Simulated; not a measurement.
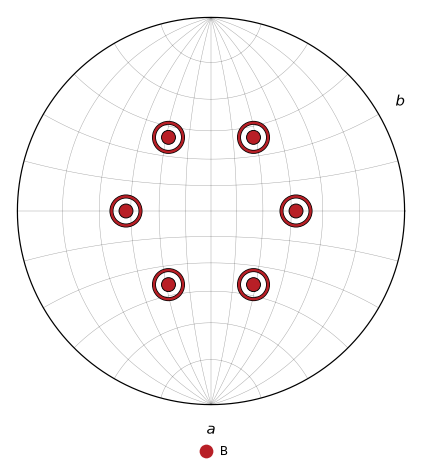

Directions from one niobium atom at (0, 0, 0) to its bonded neighbours, in stereographic projection down c (filled: above the plane of the page or in it, open: below). Crystal: NbB₂, the geometry relaxed with DFT PBEsol, scalar-relativistic, plane waves, PAW. Symmetry computed with spglib at a tolerance of 0.002 Å; standard conventional cell.

Neighbours are counted up to 3.03 Å for B.

```
CELL_PARAMETERS angstrom
3.09679 0.00000 0.00000
-1.54840 2.68190 0.00000
0.00000 0.00000 3.28621
ATOMIC_POSITIONS crystal
Nb 0.00000 0.00000 0.00000
B 0.33333 0.66667 0.50000
B 0.66667 0.33333 0.50000
```

> How many neighbours are there, and at what angles?

12: 12 B at 2.43 Å. Angles between bonds: 43° (12×), 79° (12×), 85° (6×), 95° (6×), 101° (12×), 137° (12×), 180° (6×).

> What is the site's symmetry in the crystal?

Point group 6/mmm (D6h), order 24: one sixfold axis, six twofold axes, seven mirror planes, an inversion centre. In P6/mmm (No. 191) this is Wyckoff position 1a.

Timing: a run of the PBEsol cell relaxation behind this (3 atoms in its input) took 22 s on one thread of Arm Neoverse V2, with a peak memory of 0.39 GiB. Launch command: `dft run input.yaml --threads 1 --pin off --max-ram 4096MiB --backend cpu --events-out ev --progress --plain --runs-dir out`. The host was shared, and the program was a development build.
